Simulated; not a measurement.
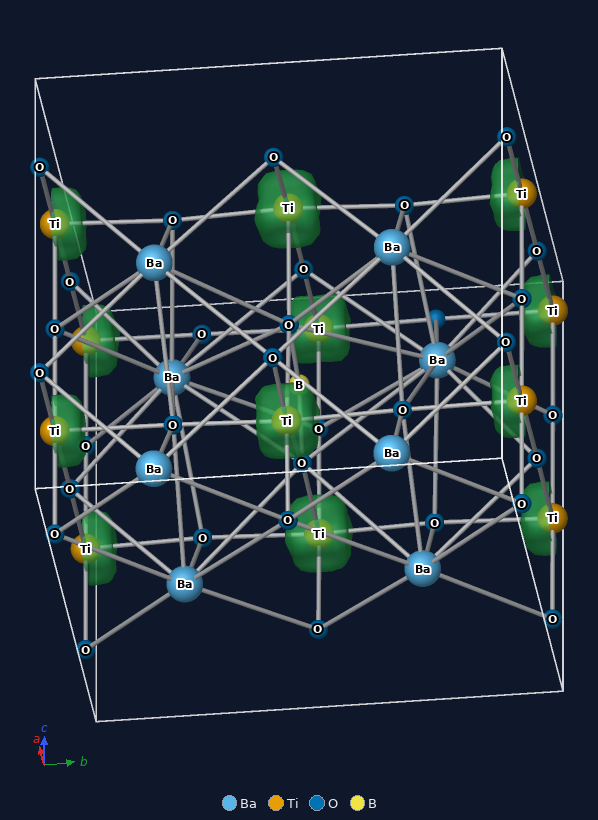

*Interstitial B in BaTiO3 (40-site supercell, relaxed). Density of the Kohn–Sham states between −0.25 and +0.25 eV from the Fermi level, scaled to one electron: green surface at 0.03 1/Å³, in the supercell (defect at the centre) seen at an oblique angle.*

Host space group P4mm; k mesh 2×2×2, Gaussian smearing of 0.05 eV; spin-polarised. The B atom has relaxed 0.8 Å away from where it was put; distances are from its end position. Periodic copies of the defect are only 8.0 Å apart, so its states may overlap. The defect started at one place with small seeded moments; other sites and spin states weren't tried.

These are results of DFT PBE, scalar-relativistic, plane waves, PAW, not measurements.

Core electrons are frozen (PAW), so the fields are smoothed inside the atomic spheres.

**Is this a localised defect state, and where does it sit?**

The summed density of these states is spread over much of the cell: under 10 % lies on the three atoms within 1.6 Å of the site, out of 41. Shares are sums over atomic cells sized by the Bader volumes. Semilocal functionals often fail to trap an extra electron as a polaron in such oxides. Projected on a minimal set of atomic orbitals, a measure other than the cells, its character is Ti 3d (95 %). The window holds 3.1 one-electron states a cell. The perfect supercell's gap on this k mesh is 1.8 eV (semilocal functionals narrow gaps, and a coarse mesh can miss the band edges). The defect cell has no gap at its Fermi level, and these states belong to a host band.

Run times: 2.7 min (state densities), 9.8 s (perfect supercell) and 4.3 min (neutral defect), on 4 threads of Arm Neoverse V1, with other jobs on the host.
